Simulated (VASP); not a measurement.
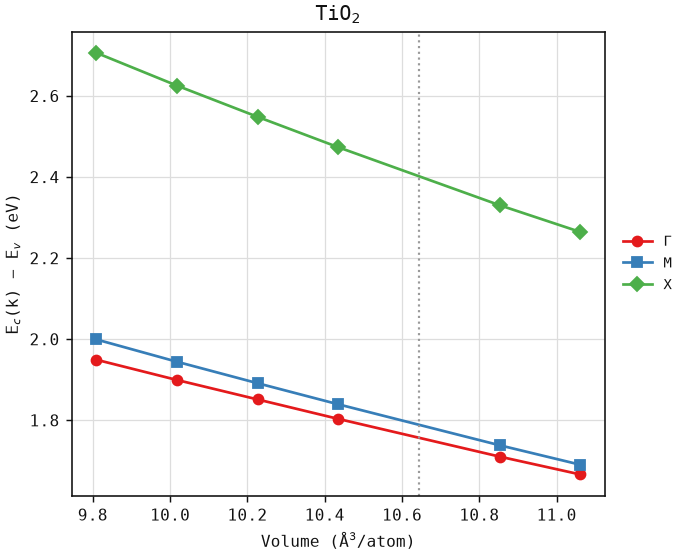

Lowest conduction level at each named k point, counted from the valence-band top at Γ. One run is left out (dotted line).

System: rutile TiO$_{2}$, space group P4_2/mnm (No. 136), 6 atoms in the cell. The cell is scaled at fixed shape and fractional positions. At 10.44 Å³/atom, a = 4.600 Å, c = 2.959 Å (tetragonal axes). Computed with VASP 6.6.1: PBEsol, VASP PAW PBE potentials, release 64 (Ti_sv, O), no spin polarisation, no spin-orbit coupling, 6×6×9 k mesh, 520 eV cutoff, Fermi-Dirac smearing of 0.05 eV.

```csv
volume,Γ (eV),M (eV),X (eV)
9.81 Å³/atom,1.95,2.00,2.71
10.02 Å³/atom,1.90,1.94,2.62
10.23 Å³/atom,1.85,1.89,2.55
10.44 Å³/atom,1.80,1.84,2.47
10.85 Å³/atom,1.71,1.74,2.33
11.06 Å³/atom,1.67,1.69,2.26
```

**Fill in the row for 10.64 Å³/atom.**

Fits through the other points against the logarithm of the volume give 1.76 eV at Γ, 1.79 eV at M and 2.40 eV at X (straight lines). The run itself gives 1.76, 1.79 and 2.40 eV, within 0.01 eV of the estimates.

**What are the deformation potentials dE/d ln V?**

Straight lines against ln V have slopes of −2.4 eV at Γ, −2.6 eV at M and −3.7 eV at X.

The PAW data sets were made with another functional. LDA, GGA and most meta-GGA functionals understate gaps. The cell is a database's computed one. A mesh with an odd division misses points of the zone boundary, where a smaller gap can lie.

Wall time of the runs with 6 atoms in the input: PBEsol single point, 56 s; PBEsol equation of state (6 runs), 52 to 61 s each. They ran on 2 MPI ranks of Intel Xeon Platinum 8259CL (Skylake/Cascade Lake). Launch command: `mpirun -np 2 vasp_std > vasp.out`. This isn't a like-for-like benchmark. The hosts were shared with other jobs, which can slow a run.
